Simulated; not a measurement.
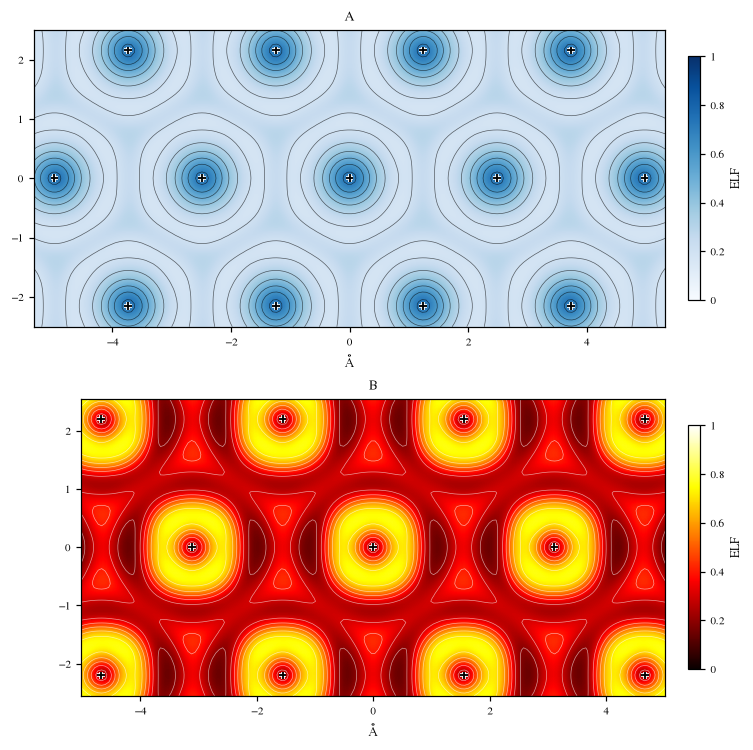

The ELF of 2 systems, each on a plane through atoms (crosses mark nuclei in the plane).

Level of theory: DFT LDA, scalar-relativistic, plane waves, PAW.

System 1: Ni, the (111) plane of the conventional cell. Space group Fm-3m; computed pressure about −17 GPa in this cell; spin-polarised.

```cif
data_structure
_symmetry_space_group_name_H-M 'P 1'
_symmetry_Int_Tables_number 1
_cell_length_a 3.5185
_cell_length_b 3.5185
_cell_length_c 3.5185
_cell_angle_alpha 90.000
_cell_angle_beta 90.000
_cell_angle_gamma 90.000
_cell_volume 43.56
loop_
_atom_site_label
_atom_site_type_symbol
_atom_site_fract_x
_atom_site_fract_y
_atom_site_fract_z
_atom_site_occupancy
Ni1 Ni 0.00000 0.00000 0.00000 1
Ni2 Ni 0.50000 0.50000 0.00000 1
Ni3 Ni 0.50000 0.00000 0.50000 1
Ni4 Ni 0.00000 0.50000 0.50000 1
```

System 2: Mo, the (101) plane of the conventional cell. Space group Im-3m; a cell that goes back to a database of computed crystals (as listed there, or changed since), not necessarily the ambient phase; computed without spin polarisation.

```
Mo
1.0
     3.11133    0.00000    0.00000
     0.00000    3.11133    0.00000
     0.00000    0.00000    3.11133
Mo
2
Direct
  0.00000 0.00000 0.00000
  0.50000 0.50000 0.50000
```

### Which map belongs to which system?

Panel A is system 1, Ni: the plane holds Ni. Ni–Ni (2.49 Å): the ELF is about 0.25 at the midpoint; no shared electron pair shows on this line. Panel B is system 2, Mo: the plane holds Mo. Mo–Mo (2.69 Å): the ELF is about 0.30 at the midpoint: no localised pair shows between them.

Wall times: LDA cell relaxation, 2.7 s on 4 threads; LDA single point, 26 s on one thread. They ran on Arm Neoverse V1. Launch command of the longer: `dft run input.yaml --threads 1 --pin off --max-ram 2560MiB --backend cpu --events-out ev --progress --plain --runs-dir out`. Each time covers all that its run computed. The hosts were shared, so the times are rough. The program was a development build.
